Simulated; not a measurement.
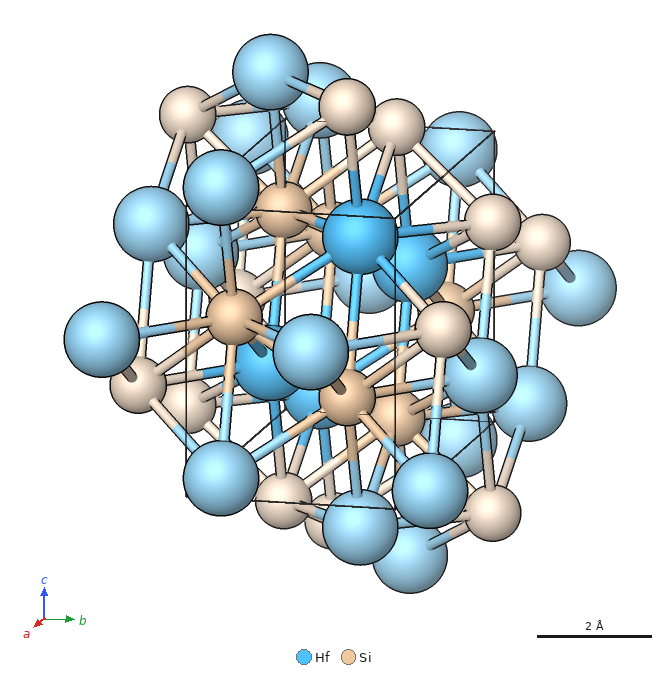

The crystal in a ball-and-stick representation, seen slightly off an axis. The box is the conventional unit cell; atoms on or close to its faces, edges and corners are drawn wherever they repeat. Atoms just outside the outline that bond to atoms inside are added, in fainter colours.

Cell parameters: a = 6.90 Å, b = 3.79 Å, c = 5.25 Å, α = 90.00°, β = 90.00°, γ = 90.00°.

Treated as bonds: Hf–Si up to 3.42 Å, Si–Si up to 2.58 Å (cut-off distances).

The composition is HfSi.

Q: What is the Hermann-Mauguin symbol of the space group?

A: Pnma (No. 62), with Hf on 4c and Si on 4c.

Q: What does the coordination shell of Si look like?

A: Each Si has seven Hf and two Si (about 2.7 to 2.9 Å to Hf, 2.5 Å to Si).

Q: Give the coordination environment of Hf.

A: Seven Si at about 2.7 to 2.9 Å. Some metal-metal contacts may not be counted.

Q: How do the bonded atoms link up through the crystal?

A: The bonds build a three-dimensional framework.

The structure was taken from a structure as deposited in the Crystallography Open Database. Earlier steps of the study may have refined or changed the cell and positions. The program was used for an electronic-structure calculation on it.

Time and hardware: the PBE single point behind this (8 atoms in its input) took 2 min of wall time on 2 threads of Intel Xeon Platinum 8488C (Sapphire Rapids). Command: `dft run input.yaml --threads 2 --pin off --max-ram 5120MiB --backend cpu --events-out ev --progress --plain --runs-dir out`. The host was shared, so the time is rough. The program was a development build.
